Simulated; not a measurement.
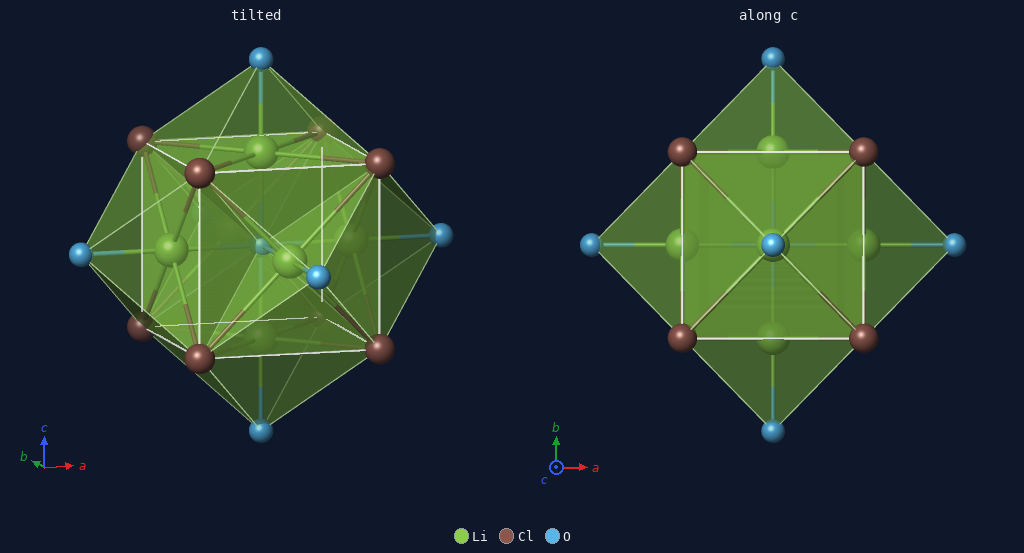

Shown here is a polyhedral view of the crystal, taken slightly off an axis and along the c axis. The unit cell is drawn as a box. Some neighbours outside the box are added.

Li$_{3}$ClO, a = 3.849 Å, b = 3.949 Å, c = 3.849 Å, α = 90.00°, β = 90.00°, γ = 90.00°. Strictly the space group is P4/mmm (No. 123, within 0.01 Å). It is a distorted form of a primitive cubic structure, space group Pm-3m (No. 221) within 0.25 Å: cubic antiperovskite. Its origin is a structure listed in the Materials Project. The cell was then strained or its atoms displaced on purpose. It was run through an electronic-structure code as a DFT input.

This one geometry was computed with an electronic-structure code (DFT, plane waves, PAW) at three levels of theory: r2SCAN, HSE06 and PBE. It was relaxed with r2SCAN and then strained.

Question: Which level gives the highest pressure at this volume, and what does that say about its equilibrium volume?

Answer: Highest: PBE (0.2 GPa), which points to the largest equilibrium volume. Lowest, with the smallest volume: r2SCAN (-1.3 GPa) and HSE06 (-1.4 GPa). Levels within 0.5 GPa of each other can't be told apart.

Question: How does the band gap change with the level of theory?

Answer: PBE: a gap of 4.74 eV, indirect; r2SCAN: a gap of 5.44 eV, indirect; HSE06: a gap of 6.27 eV, indirect.

Question: Collect the results in a table.

Answer:
| level | cutoff (eV) | k-mesh of the run's cell | gap (eV) | pressure (GPa) |
| --- | --- | --- | --- | --- |
| r2SCAN | 500 | 6×6×6 | 5.44 | -1.3 |
| HSE06 | 420 | 4×4×4 | 6.27 | -1.4 |
| PBE | 420 | 6×6×6 | 4.74 | 0.2 |

Gaps are taken on the k-mesh, the band path or extra points of each run.

Wall times with 5 atoms in the input: PBE single point, 1.1 s; r2SCAN single point, 2.2 s; HSE06 single point, 19 s. They ran on 4 threads of Arm Neoverse V1. Launch command: `dft run input.yaml --threads 4 --pin off --max-ram 4608MiB --backend cpu --events-out ev --progress --plain --runs-dir out`. The times give a sense of scale, and aren't a controlled comparison. The hosts were shared with other jobs. The program was a development build.
